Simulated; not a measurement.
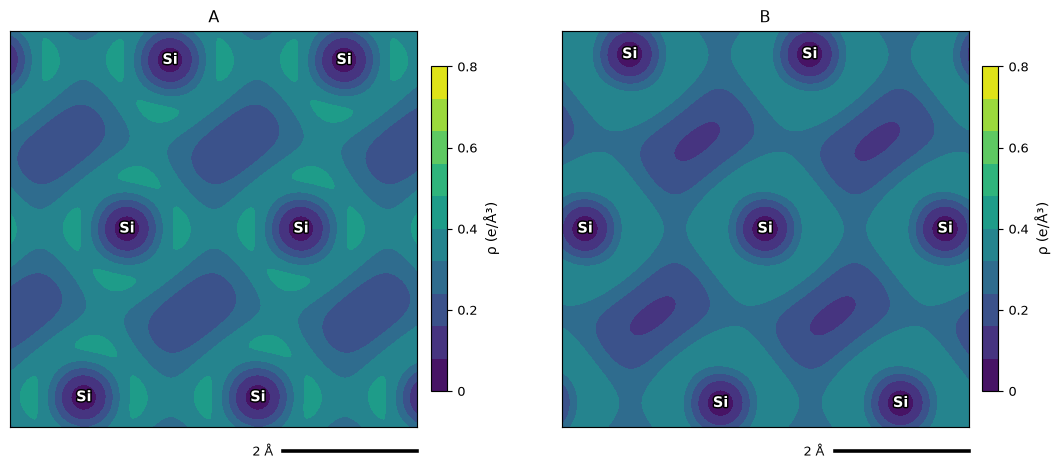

Si. The valence pseudo-density of two cells that differ in size, on the (101̄) plane of each (indices in the axes of the calculation cell), at one length scale and on one colour scale: B has 14.5 Å³ an atom and A 13.1.

Method: Kohn-Sham DFT of a periodic cell, PBEsol, built-in PAW.

Core electrons are frozen (PAW), and the valence fields are smoothed inside the atomic spheres.

Question: What does the compression do to the bonding and the properties?

Answer: From the larger cell to the smaller, one Si–Si contact goes from 2.69 to 2.60 Å, and the density at its midpoint from 0.3 to 0.35 e/Å³; the pressure goes from −2.7 to 8 GPa.

Of two timed runs behind this (PBEsol single point), the shorter needed 4.4 s of wall time and the longer 5.7 s, on 2 threads of Intel Xeon at 2.5 GHz (Skylake/Cascade Lake). The hosts were shared, and the program was a development build.
